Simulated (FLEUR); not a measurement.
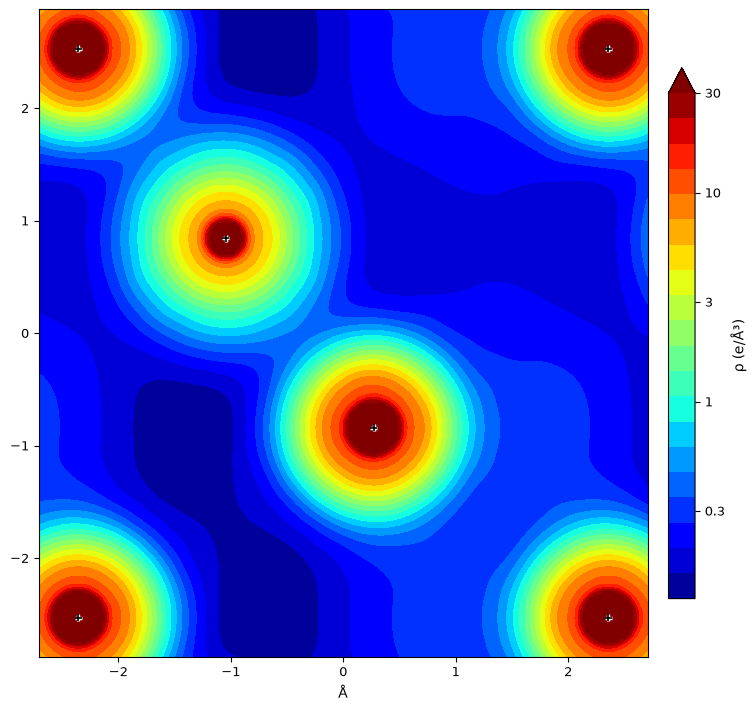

The electron density on a plane through atoms (crosses mark nuclei in the plane).

All numbers below come from Kohn-Sham DFT of a periodic cell, PBE, all-electron in FLEUR.

Candidates:
A. InP, a = 5.86 Å, b = 5.86 Å, c = 5.86 Å, α = 90.00°, β = 90.00°, γ = 90.00°. Space group F-43m.
B. Ti₂O, a = 2.92 Å, b = 2.92 Å, c = 4.71 Å, α = 90.00°, β = 90.00°, γ = 120.00°. Space group P-3m1; not relaxed (largest force 1.1 eV/Å).
C. PbS, a = 3.79 Å, b = 4.09 Å, c = 4.09 Å, α = 120.00°, β = 90.00°, γ = 90.00°. Space group P1; a structure from a database of computed crystals, not necessarily the ambient phase; changed on purpose from its base cell (atoms moved at random by about 0.05 A).

Q: Which candidate gave the map?

A: Candidate B: Ti₂O on the (110) plane of the conventional cell, which holds Ti and O. Ti–O (2.14 Å): ρ at the midpoint is about 0.43 e/Å³. Ti–Ti (2.68 Å): ρ is about 0.27 e/Å³ halfway.

Time and hardware: 3 timed runs behind this (PBE single point; inputs of 2 to 3 atoms) took 72 s to 12 min of wall time each, on one thread of various AMD EPYC and Intel Xeon processors. Launch command: `inpgen -f crystal.txt -profile fastHighL; fleur`. The hosts were shared with other jobs, which can slow a run.
